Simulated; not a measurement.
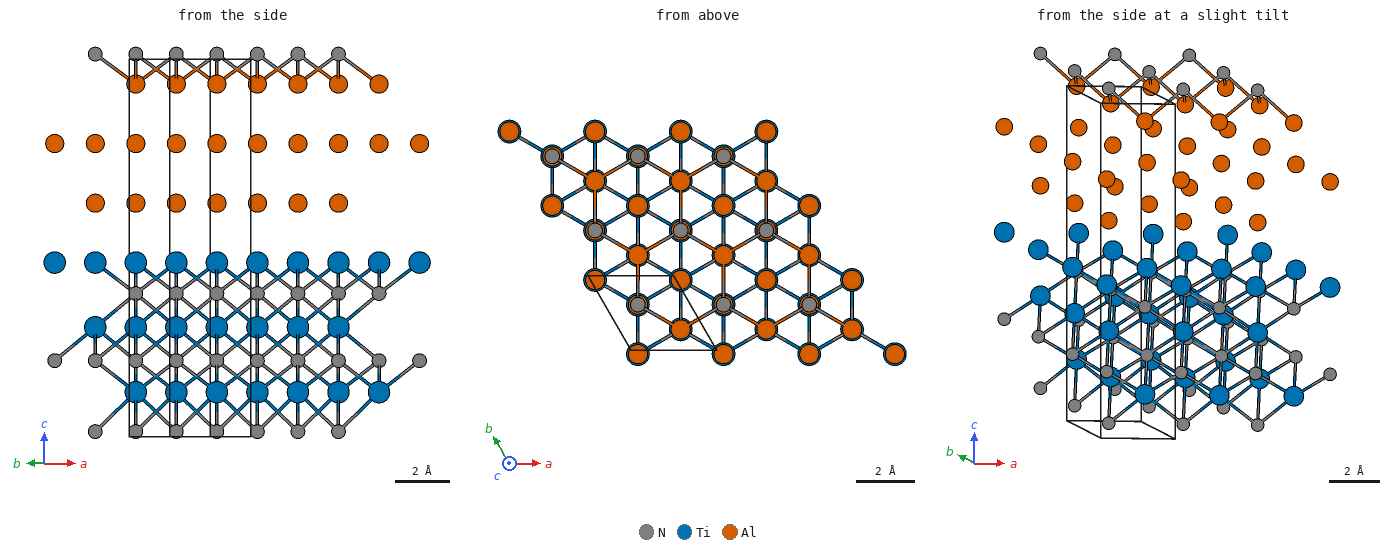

A ball-and-stick picture of a periodic stack of two materials, seen from the side, from above and from the side at a slight tilt; the box is the simulation cell in a reduced setting, and 3×3 cells are drawn in the plane (a layer on the cell's face shows at both ends).

Question: What does the stack consist of?

Answer: TiN (1 1 1) (Fm-3m, 6 atoms) and Al (1 1 1) (Fm-3m, 3 atoms).

Question: Give the in-plane cell and the period of the stack.

Answer: The in-plane vectors are 3.00 and 3.00 Å long, those of TiN, to which Al is strained; the stack repeats after 14.0 Å.

The atoms and the stacking vector were relaxed with the program, DFT PBE, scalar-relativistic, plane waves, PAW, the in-plane cell held. The two parents, named as they started, are listed structures, not always the stable forms, and thin layers can change their stacking on relaxation.

Cost: the PBE cell relaxation behind this (9 atoms in its input) took 41 s (wall time) on 4 threads of AMD EPYC 9R45 (Zen 5), with a peak memory of 0.72 GiB. The host was shared with other jobs. The program was a development build.
